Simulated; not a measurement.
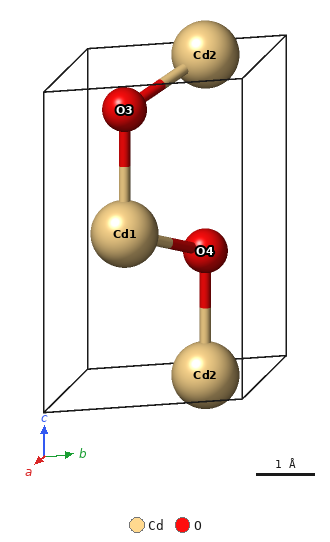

The input geometry of run 1 (ball-and-stick view of the cell of the calculation, seen slightly off an axis; atoms are numbered from 1 in the order of the input). Near neighbours in the crystal (not all of them lie inside the picture): Cd has 4 O at 2.20 to 2.22 Å; O has 4 Cd at 2.20 to 2.22 Å.

# Two runs on CdO

System: CdO (P6₃mc, 4 atoms in the cell).
Method of run 1: DFT PBE, scalar-relativistic, plane waves, PAW, no spin polarisation.

The structure derives from a Materials Project entry. Text and figures count atoms from 1; the logs count them from 0 in places.

## The input, run 1
```yaml
crystal:
  lattice:
    - [3.6438946123, 0.0, 0.0]
    - [-1.8219473062, 3.155705303, 0.0]
    - [0.0, 0.0, 5.72849411]
  atoms:
    - { symbol: Cd, position: [0.66666667, 0.33333333, 0.49866152] }
    - { symbol: Cd, position: [0.33333333, 0.66666667, 0.99866152] }
    - { symbol: O, position: [0.66666667, 0.33333333, 0.88623848] }
    - { symbol: O, position: [0.33333333, 0.66666667, 0.38623848] }
basis:
  ecutwfc: 420
kpoints:
  mp_grid: { grid: [15, 15, 8] }
hamiltonian:
  xc: pbe
scf:
  occupations: { method: gaussian, width: 0.1 }
output:
  forces: true
  stress: true
  eigenvalues: true
  write_density: true
  write_potential: true
  elf: true
  volumetric_format: npy
relax:
  adjacent_minimum: "off"
  f_tol: 0.005
  max_steps: 80
  cell: { stress_tol: 0.05 }
```

Command:
```bash
dft run input.yaml --threads 4 --pin off --max-ram 9216MiB --backend cpu --events-out ev --progress --plain --runs-dir out
```

Hardware: 4 threads of Intel Xeon @ 2.50GHz (Skylake/Cascade Lake), 160 GiB of memory available, shared host.

## Output, shortened to warnings, some set-up lines, iterations and results (run 1)
```
Basis set: ecut = 420 eV, 1267 PW (Γ), exchange–correlation on 50×50×80 points (8 copies of the dense FFT grid, shifted against one another)
Symmetry: 12 space group operations
k-points: 135 of 1800 (time reversal used)
Initial density: superposition of atomic densities (neutral atoms: chi_scale 0, normalization atom), corrected by the library's trained network
[...]
SCF iter   1: F=—  HF=-17642.855759 eV  |F-HF|=—  |Δ(HF+E_count)|=         —  Δρ=9.79e-4  dr2=2.46e-4  ethr=1.77e-3  ⟨swp⟩=5.3  Hψ=15822  notcnv=0  defer=13
SCF iter   2: F=—  HF=-17642.857778 eV  |F-HF|=—  |Δ(HF+E_count)|=   2.02e-3  Δρ=5.32e-4  dr2=1.13e-4  ethr=4.74e-7  ⟨swp⟩=2.9  Hψ=9433  notcnv=0  defer=14
SCF iter   3: F=—  HF=-17642.857881 eV  |F-HF|=—  |Δ(HF+E_count)|=   1.03e-4  Δρ=2.66e-4  dr2=2.45e-5  ethr=2.18e-7  ⟨swp⟩=2.0  Hψ=6492  notcnv=0  defer=14
SCF iter   4: F=—  HF=-17642.857814 eV  |F-HF|=—  |Δ(HF+E_count)|=   6.63e-5  Δρ=9.64e-5  dr2=4.92e-6  ethr=4.70e-8  ⟨swp⟩=2.0  Hψ=6314  notcnv=0  defer=14
SCF iter   5: F=—  HF=-17642.857816 eV  |F-HF|=—  |Δ(HF+E_count)|=   1.82e-6  Δρ=1.92e-5  dr2=2.98e-7  ethr=9.46e-9  ⟨swp⟩=2.0  Hψ=4960  notcnv=0  defer=14
[... 45 lines ...]
SCF iter   4: F=—  HF=-17642.871079 eV  |F-HF|=—  |Δ(HF+E_count)|=   9.20e-7  Δρ=8.72e-7  dr2=7.27e-10  ethr=7.75e-12  ⟨swp⟩=2.0  Hψ=6742  notcnv=0
SCF iter   5: F=—  HF=-17642.871079 eV  |F-HF|=—  |Δ(HF+E_count)|=   2.31e-9  Δρ=6.92e-7  dr2=1.84e-10  ethr=1.40e-12  ⟨swp⟩=2.0  Hψ=5500  notcnv=0
SCF iter   6: F=-17642.871080 eV  HF=-17642.871080 eV  |F-HF|=1.35e-10  |Δ(HF+E_count)|=   4.66e-9  Δρ=1.81e-7  dr2=1.37e-11  ethr=1.00e-12  ⟨swp⟩=3.9  Hψ=19117  notcnv=0
SCF 7 converged in 6 iterations: F = -17642.871080 eV  dr2 = 1.37e-11
relax step   7: F+E_penalty+E_count = -17642.87107950 eV  Δ(F+E_penalty+E_count) = -2.024e-4 eV  max|allowed force component| = 2.230e-4 eV/Å  Δτ_max = 0.0000 Å  P = +0.003 …
basis re-selected at this cell: Δ(F+E_penalty+E_count) = -2.024e-4 eV, ΔP = +0.002 GPa vs the last step (what re-selecting the basis moved, of the pressure what is left beyond the Pulay correction that the steps carried, after the strain that the cell walked since its last selection, with what the …
SCF converged after 6 iterations
Free energy (F): -17642.871080 eV
Harris-Foulkes:  -17642.871080 eV  (|F-HF|=1.35e-10)
Internal energy: -17642.870899 eV  (E = F + TS)
E sigma→0 (E₀):  -17642.870989 eV
Entropy (-TS):   -0.000181 eV (-0.045 meV/atom)
Fermi energy:    8.404390 eV
--- Per-component energies (eV) ---
  E_band       = -915.129447
  E_kinetic    = 1356.370523
  E_local      = -7427.264888  (includes V_loc(G=0)·N_el)
  E_nonlocal   = 166.665066
  E_hartree    = 3386.708362
  E_xc         = -498.954635
  E_vxc        = -628.718672  (∫ρ·V_xc dr)
  E_paw        = -8485.000166  (= ΣΔE_a)
  E_vpaw       = -1155.603237  (= ΣTr[D̂ρ^β])
  E_aug_tail   = 0.004717  (compensation charges beyond the density's cutoff)
  E_ewald      = -6141.399877
  E_smearing   = -0.000181  (= −TS)
  E_closure    = 0.000000  (closes the sum)
  Σ components = -17642.871080   (vs F -17642.871080, Δ=0.00e0)
--- Forces (eV/Å), atoms counted from 1 ---
  atom   1  Cd    -0.00000000     0.00000000    -0.00021890
  atom   2  Cd    -0.00000000     0.00000000    -0.00021890
  atom   3  O     -0.00000000     0.00000000     0.00022706
  atom   4  O      0.00000000     0.00000000     0.00022706
  max |Σ_I F_I| component: 1.63e-5 eV/Å
--- Stress (GPa, compression-positive) ---
       -0.000120       0.000000      -0.000000
        0.000000      -0.000120       0.000000
       -0.000000       0.000000       0.010276
  P = ⅓ Tr σ = 0.0033 GPa (0.033 kbar)
--- Relaxed structure (5 steps of the walk, 5 accepted, 2 SCFs on fresh bases) ---
  F+E_penalty+E_count = -17642.87107950 eV   max|allowed force component| = 2.230e-4 eV/Å   (the final SCF, on the basis selected at the relaxed cell)
  cell:  # Å, volume = 67.6066 Å³
    - [3.6703519406767784, 2.9077109372026593e-11, 3.1547649486734293e-46]
    - [-1.8351759703635706, 3.1786180214410664, 3.448689808035901e-35]
    - [0.0, -5.065187031891036e-34, 5.794863856187488]
  atoms:
    - { symbol: Cd, position: [0.6666666666666665, 0.3333333333333332, 0.4993618921586947] }
[...]
```

The input of run 2 differs as follows (lines with − go, lines with + come):
```diff
+  ecutrho_ratio: 4
+  convergence: { dr2_threshold: 1.0e-11 }
-  write_density: true
-  write_potential: true
-  elf: true
-  volumetric_format: npy
```

Predict how the results change.

The energy doesn't change within 0.01 meV per atom. The SCF takes 56 iterations over all geometry steps against 41.

## Output, shortened to warnings, some set-up lines, iterations and results (run 2)
```
Basis set: ecut = 420 eV, 1267 PW (Γ), exchange–correlation on 50×50×80 points (8 copies of the dense FFT grid, shifted against one another)
Symmetry: 12 space group operations
k-points: 135 of 1800 (time reversal used)
Initial density: superposition of atomic densities (neutral atoms: chi_scale 0, normalization atom), corrected by the library's trained network
[...]
SCF iter   1: F=—  HF=-17642.855759 eV  |F-HF|=—  |Δ(HF+E_count)|=         —  Δρ=9.79e-4  dr2=2.46e-4  ethr=1.77e-3  ⟨swp⟩=5.3  Hψ=15822  notcnv=0  defer=13
SCF iter   2: F=—  HF=-17642.857778 eV  |F-HF|=—  |Δ(HF+E_count)|=   2.02e-3  Δρ=5.32e-4  dr2=1.13e-4  ethr=4.74e-7  ⟨swp⟩=2.9  Hψ=9433  notcnv=0  defer=14
SCF iter   3: F=—  HF=-17642.857881 eV  |F-HF|=—  |Δ(HF+E_count)|=   1.03e-4  Δρ=2.66e-4  dr2=2.45e-5  ethr=2.18e-7  ⟨swp⟩=2.0  Hψ=6492  notcnv=0  defer=14
SCF iter   4: F=—  HF=-17642.857809 eV  |F-HF|=—  |Δ(HF+E_count)|=   7.19e-5  Δρ=9.64e-5  dr2=4.92e-6  ethr=4.70e-8  ⟨swp⟩=2.0  Hψ=6314  notcnv=0  defer=14
SCF iter   5: F=—  HF=-17642.857816 eV  |F-HF|=—  |Δ(HF+E_count)|=   7.45e-6  Δρ=1.92e-5  dr2=2.98e-7  ethr=9.46e-9  ⟨swp⟩=2.0  Hψ=4960  notcnv=0  defer=14
[... 60 lines ...]
SCF iter   3: F=—  HF=-17642.871080 eV  |F-HF|=—  |Δ(HF+E_count)|=   2.71e-6  Δρ=1.01e-5  dr2=2.66e-9  ethr=3.47e-11  ⟨swp⟩=2.0  Hψ=4934  notcnv=0
SCF iter   4: F=—  HF=-17642.871081 eV  |F-HF|=—  |Δ(HF+E_count)|=   1.52e-6  Δρ=9.49e-7  dr2=9.07e-11  ethr=5.11e-12  ⟨swp⟩=2.0  Hψ=6589  notcnv=0
SCF iter   5: F=-17642.871081 eV  HF=-17642.871081 eV  |F-HF|=0.00e0  |Δ(HF+E_count)|=   1.06e-8  Δρ=1.42e-7  dr2=5.64e-12  ethr=1.00e-12  ⟨swp⟩=4.0  Hψ=18010  notcnv=0
SCF 7 converged in 5 iterations: F = -17642.871081 eV  dr2 = 5.64e-12
relax step   7: F+E_penalty+E_count = -17642.87108139 eV  Δ(F+E_penalty+E_count) = -1.987e-4 eV  max|allowed force component| = 2.149e-5 eV/Å  Δτ_max = 0.0000 Å  P = +0.006 …
basis re-selected at this cell: Δ(F+E_penalty+E_count) = -1.987e-4 eV, ΔP = +0.002 GPa vs the last step (what re-selecting the basis moved, of the pressure what is left beyond the Pulay correction that the steps carried, after the strain that the cell walked since its last selection, with what the …
SCF converged after 5 iterations
Free energy (F): -17642.871081 eV
Harris-Foulkes:  -17642.871081 eV  (|F-HF|=0.00e0)
Internal energy: -17642.870901 eV  (E = F + TS)
E sigma→0 (E₀):  -17642.870991 eV
Entropy (-TS):   -0.000181 eV (-0.045 meV/atom)
Fermi energy:    8.404885 eV
--- Per-component energies (eV) ---
  E_band       = -915.105510
  E_kinetic    = 1356.372149
  E_local      = -7427.155137  (includes V_loc(G=0)·N_el)
  E_nonlocal   = 166.665305
  E_hartree    = 3386.665194
  E_xc         = -498.955198
  E_vxc        = -628.719466  (∫ρ·V_xc dr)
  E_paw        = -8485.000362  (= ΣΔE_a)
  E_vpaw       = -1155.603400  (= ΣTr[D̂ρ^β])
  E_aug_tail   = 0.004717  (compensation charges beyond the density's cutoff)
  E_ewald      = -6141.467568
  E_smearing   = -0.000181  (= −TS)
  E_closure    = 0.000000  (closes the sum)
  Σ components = -17642.871081   (vs F -17642.871081, Δ=0.00e0)
--- Forces (eV/Å), atoms counted from 1 ---
  atom   1  Cd    -0.00000000    -0.00000000    -0.00001768
  atom   2  Cd     0.00000000     0.00000000    -0.00001768
  atom   3  O      0.00000000     0.00000000     0.00002531
  atom   4  O     -0.00000000     0.00000000     0.00002531
  max |Σ_I F_I| component: 1.53e-5 eV/Å
--- Stress (GPa, compression-positive) ---
        0.002919      -0.000000       0.000000
       -0.000000       0.002919       0.000000
        0.000000       0.000000       0.012291
  P = ⅓ Tr σ = 0.0060 GPa (0.060 kbar)
--- Relaxed structure (5 steps of the walk, 5 accepted, 2 SCFs on fresh bases) ---
  F+E_penalty+E_count = -17642.87108139 eV   max|allowed force component| = 2.149e-5 eV/Å   (the final SCF, on the basis selected at the relaxed cell)
  cell:  # Å, volume = 67.6044 Å³
    - [3.6703694349948544, 2.9077248223604057e-11, -1.158459339076678e-34]
    - [-1.8351847175226088, 3.1786331719649423, 7.760206110240691e-36]
    - [-1.8211908429271136e-34, -3.642381685854227e-34, 5.794615079565124]
  atoms:
    - { symbol: Cd, position: [0.6666666666666666, 0.33333333333333337, 0.4993505648886479] }
[...]
```

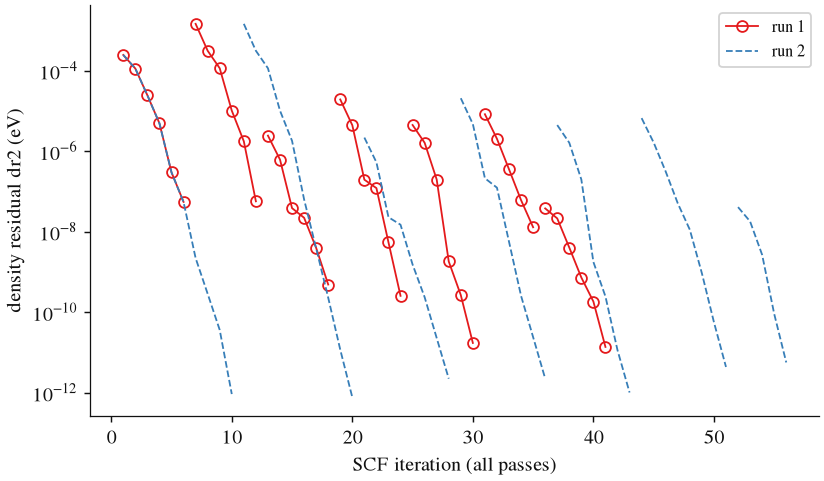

Convergence of the two runs: density residual dr2 against the SCF iteration. A break in a curve parts two SCF passes. Run 1 takes 41 iterations in all, and run 2 takes 56.

## The two runs side by side

```csv
quantity,run 1,run 2
outcome,converged,converged
free energy per atom (eV),−4410.7178,−4410.7178
gap on the mesh (eV),0.00,0.00
pressure (GPa),0.00,0.01
largest force (eV/Å),0.000,0.000
SCF iterations,41,56
irreducible k-points,135,135
wall time (shared host),58 s,66 s
```
